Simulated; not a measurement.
## Electronic structure of EuPd2 in real space

```cif
data_structure
_symmetry_space_group_name_H-M 'P 1'
_symmetry_Int_Tables_number 1
_cell_length_a 4.0127
_cell_length_b 4.0127
_cell_length_c 9.3671
_cell_angle_alpha 90.000
_cell_angle_beta 90.000
_cell_angle_gamma 90.000
_cell_volume 150.82
loop_
_atom_site_label
_atom_site_type_symbol
_atom_site_fract_x
_atom_site_fract_y
_atom_site_fract_z
_atom_site_occupancy
Eu1 Eu 0.00000 0.00000 0.00000 1
Eu2 Eu 0.50000 0.50000 0.50000 1
Pd1 Pd 0.50000 0.00000 0.25000 1
Pd2 Pd 0.00000 0.50000 0.75000 1
Pd3 Pd 0.00000 0.50000 0.25000 1
Pd4 Pd 0.50000 0.00000 0.75000 1
```

Space group I4/mmm; a structure from a database of computed crystals, not necessarily the ambient phase; computed pressure about −4 GPa in this cell; no Hubbard U on the f states and no spin–orbit coupling; spin-polarised.

Computed with an electronic-structure code, Kohn-Sham DFT of a periodic cell, PBE, built-in PAW.

In a PAW calculation such maps are meaningful between the atoms, not at the nuclei.

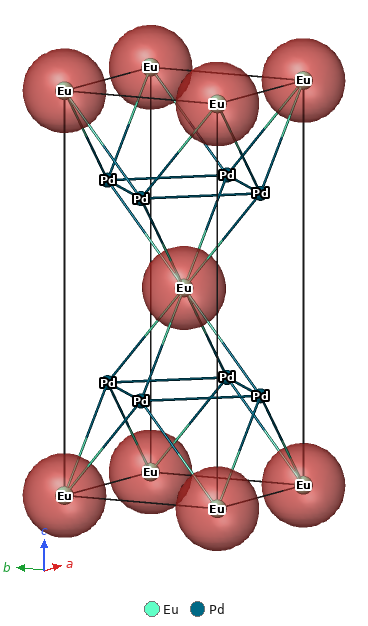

Figure 1. Isosurface of the spin density (up minus down) at +0.15 e/Å³ (red), seen at an oblique angle. Sticks mark near contacts.

**Where is the spin, and how is it ordered?**

The spin density sits on Eu: +6.7 μB (×2) in one cell of 6 atoms: parallel moments, as they must be, since the calculation's own cell holds one magnetic site. The cell of the calculation (3 atoms) carries 6.8 μB of net spin moment.

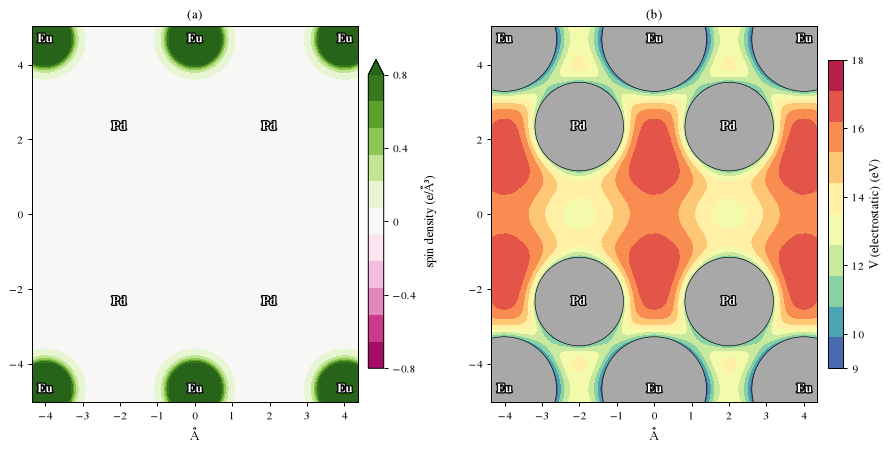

Figure 2. (a) spin density; (b) electrostatic potential energy of an electron on the (010) plane of the conventional cell. Grey discs cover the atomic cores in the potential map.

**Interpret the plot.**

- The section cuts through Eu and Pd sites.
- Outside the cores the potential energy rises away from the atoms and is highest about 2.1 Å from the nearest atoms; its zero is arbitrary.

**Does the calculation give a band gap?**

It has no gap at the Fermi level in this calculation.

The PBE single point behind this (3 atoms in its input) needed 26 s (wall time) on 2 threads of Arm Neoverse V1, with a peak memory of 0.64 GiB. Command: `dft run input.yaml --threads 2 --pin off --max-ram 5120MiB --backend cpu --events-out ev --progress --plain --runs-dir out`. The host was shared, so the time is rough. The program was a development build.
